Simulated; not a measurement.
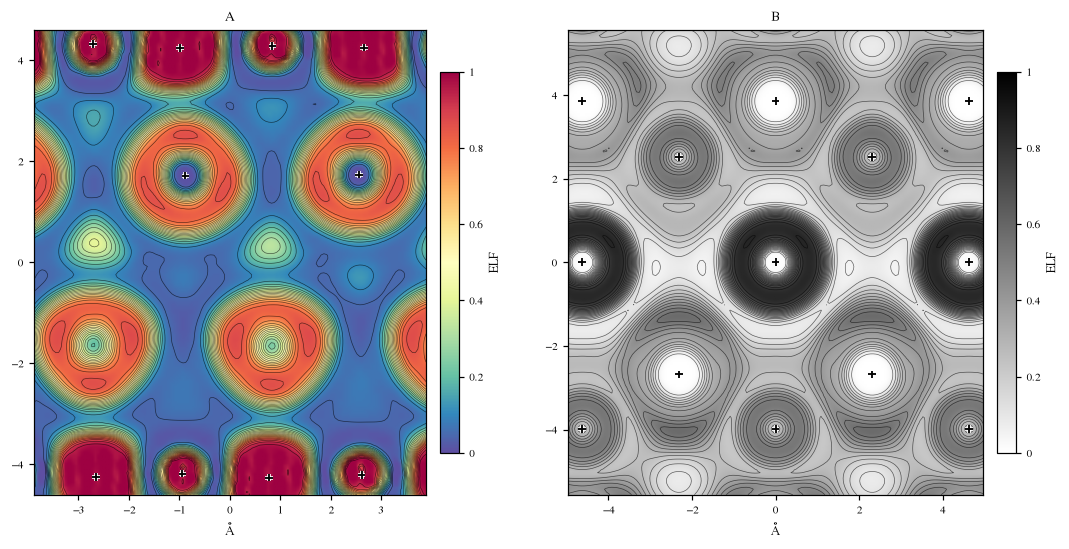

The ELF of 2 systems, each on a plane through atoms (crosses mark nuclei in the plane).

The calculation used an electronic-structure code, DFT PBEsol, scalar-relativistic, plane waves, PAW.

System 1: LaSb2Pd2, the (010) plane of the conventional cell. Space group P4/nmm; a cell that goes back to a database of computed crystals (as listed there, or changed since), not necessarily the ambient phase.

System 2: Li4La8H4O11 (cell charge +1, with a compensating background) (cell with a defect), the (101̄) plane of the calculation cell. Spin-polarised.

```cif
data_structure
_symmetry_space_group_name_H-M 'P 1'
_symmetry_Int_Tables_number 1
_cell_length_a 6.8895
_cell_length_b 7.0703
_cell_length_c 7.4782
_cell_angle_alpha 90.000
_cell_angle_beta 105.745
_cell_angle_gamma 104.866
_cell_volume 337.91
loop_
_atom_site_label
_atom_site_type_symbol
_atom_site_fract_x
_atom_site_fract_y
_atom_site_fract_z
_atom_site_occupancy
H1 H 0.00162 0.25810 0.48367 1
H2 H 0.99862 0.74258 0.48352 1
H3 H 0.99986 0.25780 0.01427 1
H4 H 0.99686 0.74230 0.01413 1
La1 La 0.72390 0.68199 0.68147 1
La2 La 0.72854 0.18183 0.68260 1
La3 La 0.71497 0.68680 0.17767 1
La4 La 0.71972 0.17330 0.17767 1
La5 La 0.26992 0.81855 0.81517 1
La6 La 0.27457 0.31843 0.81637 1
La7 La 0.27875 0.82709 0.32010 1
La8 La 0.28351 0.31361 0.32018 1
Li1 Li 0.00394 0.00027 0.00165 1
Li2 Li 0.00462 0.50221 0.99414 1
Li3 Li 0.99460 0.00013 0.49618 1
Li4 Li 0.99368 0.49814 0.50360 1
O1 O 0.99924 0.00022 0.24891 1
O2 O 0.99925 0.50020 0.74890 1
O3 O 0.99924 0.00020 0.74891 1
O4 O 0.65638 0.41176 0.40183 1
O5 O 0.64902 0.91603 0.41311 1
O6 O 0.65005 0.41577 0.92179 1
O7 O 0.64356 0.90751 0.90822 1
O8 O 0.34943 0.08432 0.08471 1
O9 O 0.34212 0.58858 0.09601 1
O10 O 0.35490 0.09288 0.58960 1
O11 O 0.34847 0.58465 0.57604 1
```

Which map belongs to which system?

Panel A is system 2, Li4La8H4O11: the plane holds H, La and Li. Li–H (1.72 Å): the ELF climbs to about 1 towards the hydrogen. Panel B is system 1, LaSb2Pd2: the plane holds La, Pd and Sb. La–Pd (3.43 Å): the ELF is about 0.15 at the midpoint (no localised pair shows between them).

Wall times: PBEsol relaxation (27 atoms), 61 s on 8 threads of Arm Neoverse V1; PBEsol cell relaxation (10 atoms), 2 min on 8 threads of Arm Neoverse N1. Launch command: `dft run input.yaml --threads 8 --pin off --max-ram 14336MiB --backend cpu --events-out ev --progress --plain --runs-dir out`. The times give a sense of scale, and aren't a controlled comparison. The hosts were shared with other jobs. The program was a development build.
